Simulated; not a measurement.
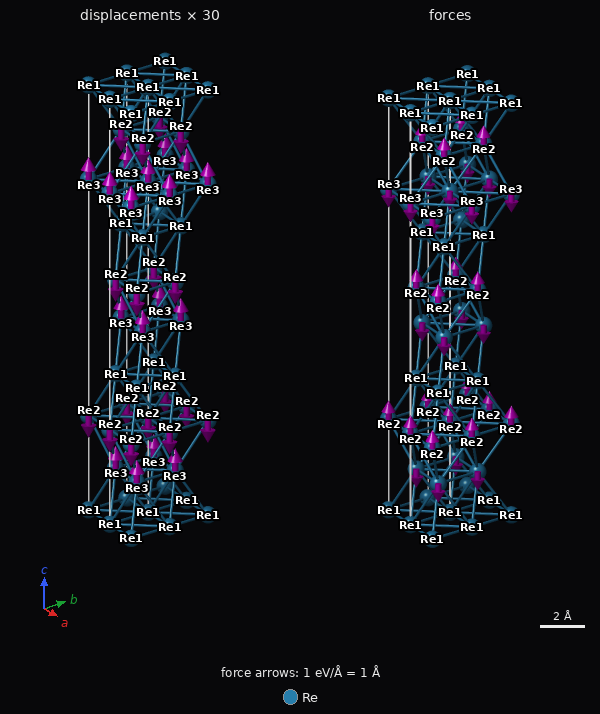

Left: a symmetric starting cell of Re, with purple arrows for the displacements applied to it (without the part that the change of the cell carries along). Right: the displaced structure with the computed forces. Besides, the cell is strained by −3.1 % along c and +2.9 % across it (volume +2.6 %). A ball-and-stick model of the conventional cell (3 times the calculation's cell), repeated 2 × 2 × 1 with one cell outlined, seen slightly off an axis. Lengths and directions refer to the drawn axes.

The calculation used DFT PBEsol, scalar-relativistic, plane waves, PAW. Set-up: plane-wave cutoff 420 eV; k-point mesh 18 × 18 × 18; occupations gaussian; smearing width 0.1 eV; no spin polarisation.

Where do the forces point?

Answer. Atoms are displaced by 0.04 Å relative to the cell: Re3 0.04 Å along +c. No relaxation follows. The starting cell wasn't computed here and needn't be at equilibrium, so the pressure needn't be due to the change alone. Near-neighbour distances before and after: Re–Re 2.746 → 2.660 to 2.747 Å, Re–Re 2.768 → 2.849 Å. The space group stays R-3m (No. 166). The pressure is −13.7 GPa (not all of it need come from the change, since the unchanged cell can be under pressure at this level too). The principal stresses (compression positive) are 1.7 GPa along c and −21.3 GPa across it. The largest forces, 0.89 eV/Å, act on Re2 and Re3; on Re3 it points along −c. The forces point straight back along the displacements (cosine −1.00).

Timing: the PBEsol single point behind this (3 atoms in its input) needed 67 s on one thread (processor not recorded). Command: `dft run input.yaml --threads 1 --pin off --max-ram 1331MiB --backend cpu --events-out ev --progress --plain --runs-dir out`. The program was a development build.
